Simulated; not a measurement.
System: HfH2, space group I4/mmm (No. 139), 3 atoms in the cell.

```cif
data_structure
_symmetry_space_group_name_H-M 'I4/mmm'
_symmetry_Int_Tables_number 139
_cell_length_a 3.4780
_cell_length_b 3.4780
_cell_length_c 4.3610
_cell_angle_alpha 90.000
_cell_angle_beta 90.000
_cell_angle_gamma 90.000
_cell_volume 52.75
loop_
_atom_site_label
_atom_site_type_symbol
_atom_site_symmetry_multiplicity
_atom_site_Wyckoff_symbol
_atom_site_fract_x
_atom_site_fract_y
_atom_site_fract_z
_atom_site_occupancy
Hf1 Hf 2 a 0.00000 0.00000 0.00000 1
H1 H 4 d 0.00000 0.50000 0.25000 1
```

Level of theory: DFT, LDA, all-electron PAW with datasets made for the crystal, scalar-relativistic, no spin polarisation, 12×12×12 k mesh, 420 eV cutoff, Fermi-Dirac smearing of 0.03 eV.

What will the band structure look like? The path is Γ–X–P–N–Γ–M–S–S0–Γ.

A metal: 2 bands cross the Fermi level along this path. The last band that the electron count would fill rises to 0.60 eV above the Fermi level between Γ and M, leaving holes there, and the next band dips to 0.49 eV below it at Γ, holding electrons: an overlap of 1.09 eV. Bands cross the Fermi level on Γ–X, N–Γ, Γ–M, S–S0 and S0–Γ, and not on X–P, P–N and M–S. At N the nearest levels lie 0.82 eV below and 0.53 eV above the Fermi level.

The cell is at −8 GPa in this functional. Spin-orbit coupling is left out, which matters for Hf.

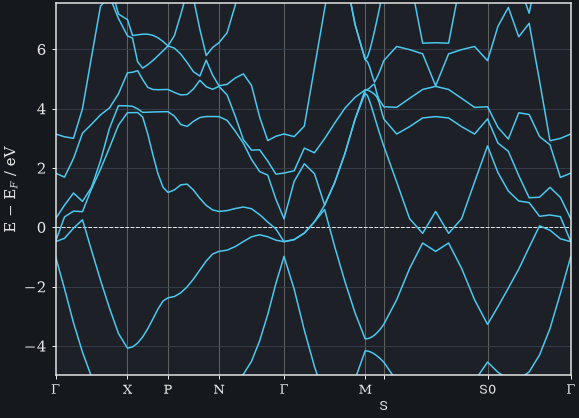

Band structure. Energies are counted from the Fermi level. The path runs straight from each named point to the next.

Run time: the run behind this (3 atoms in its input) took 31 s of wall time on one thread of Arm Neoverse V2, with a peak memory of 0.76 GiB. Command: `dft run input.yaml --threads 1 --pin off --max-ram 4096MiB --backend cpu --events-out ev --progress --plain --runs-dir out`. The host was shared with other jobs. The program was a development build.
